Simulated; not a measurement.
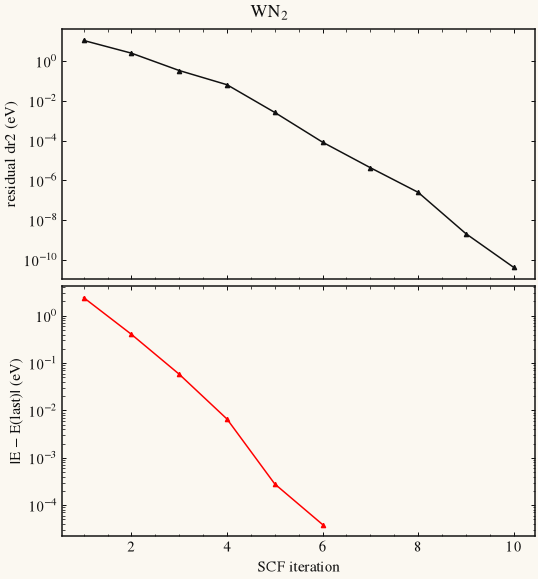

The plot shows the SCF iterations of a calculation: density residual dr2, distance of the Harris–Foulkes energy from its last value. Energy differences below 3 × 10⁻⁶ eV aren't drawn.

WN$_{2}$ (3 atoms in the cell), run with an electronic-structure code.

```
crystal:
  lattice:
    - [1.5379223643, 0.887919891, 4.9020055142]
    - [-1.5379223643, 0.887919891, 4.9020055142]
    - [0.0, -1.775839782, 4.9020055142]
  atoms:
    - { symbol: W, position: [0.0, 0.0, 0.0] }
    - { symbol: "N", position: [0.266605479, 0.266605479, 0.266605479] }
    - { symbol: "N", position: [0.733394521, 0.733394521, 0.733394521] }
basis:
  ecutwfc: 420
kpoints:
  mp_grid: { grid: [12, 12, 12] }
hamiltonian:
  xc: pbesol
  pseudopotentials: { kind: paw_fr }
scf:
  occupations: { method: fermi_dirac, width: 0.2 }
  convergence: { dr2_threshold: 1.0e-11 }
output:
  forces: true
  eigenvalues: true
  stress: true
magnetization:
  noncollinear: true
  spin_orbit: true
```

Run as:
```bash
dft run input.yaml --threads 1 --pin off --max-ram 2560MiB --backend cpu --events-out ev --progress --plain --runs-dir out
```

### Did the calculation converge?

It did not finish: the time limit cut it off after 10 iterations. The residual is still falling at the last step (down to 4 × 10⁻¹¹).

### What is the residual at the start and at the end?

It starts near 10 and ends near 4 × 10⁻¹¹ eV.

Time and hardware: the run behind this (3 atoms in its input) was stopped at its time limit after 34 s of wall time on one thread of Arm Neoverse V1, with a peak memory of 0.61 GiB. The host was shared, and the program was a development build.
